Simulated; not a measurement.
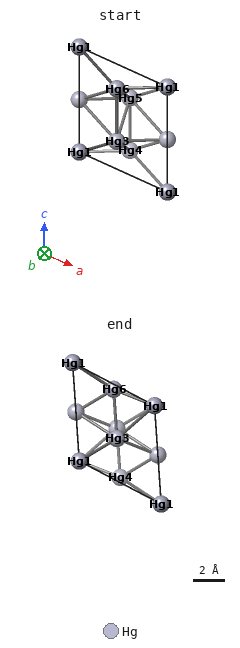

The structure of a crystal of Hg (set up in P2_1/c) before (top) and after (bottom) a relaxation, at one scale.

A ball-and-stick model of the cell of the calculation, seen along the b axis.

The start goes back to a measured structure.

All numbers below come from DFT, PAW plane waves, PBE. (plane-wave cutoff 420 eV; k-point mesh 5 × 4 × 4; occupations gaussian; smearing width 0.2605 eV; no spin polarisation; cell and atoms relaxed; at most 80 steps)

Q: Summarise the run.

A: The largest moves relative to the cell, 1.23 Å, are those of Hg atoms. The volume changes by −22.0 %, with a 6.326 → 6.050 Å (−4.4 %), b 6.876 → 6.385 Å (−7.1 %), c 6.869 → 6.448 Å (−6.1 %), β 114.4° → 121.6°. Some distances before and after: Hg–Hg 5.771 → 3.255 Å, Hg–Hg 5.448 → 3.630 Å, Hg–Hg 3.753 → 3.224 Å, Hg–Hg 3.595 → 4.091 Å. The space group stays P2_1/c (No. 14). After 19 accepted moves (22 points after the start) the energy has fallen by 28.6 meV per atom. Largest force component: 0.024 eV/Å at the start, 0.0052 eV/Å at the end. Pressure: −0.48 GPa at the start and −0.02 GPa at the end. The line search rejected the trial step at point 12 of the run, counted from 0. At 2 points the geometry stayed and the basis and grid were re-selected for the new cell (energy shift of 1.5 meV per atom at most each time).

Cost: the run behind this (6 atoms in its input) took 3.7 min on 2 threads of Intel Xeon 6975P-C (Granite Rapids), with a peak memory of 0.91 GiB. The command was `dft run input.yaml --threads 2 --pin off --max-ram 3584MiB --backend cpu --events-out ev --progress --plain --runs-dir out`. The host was shared with other jobs. The program was a development build.
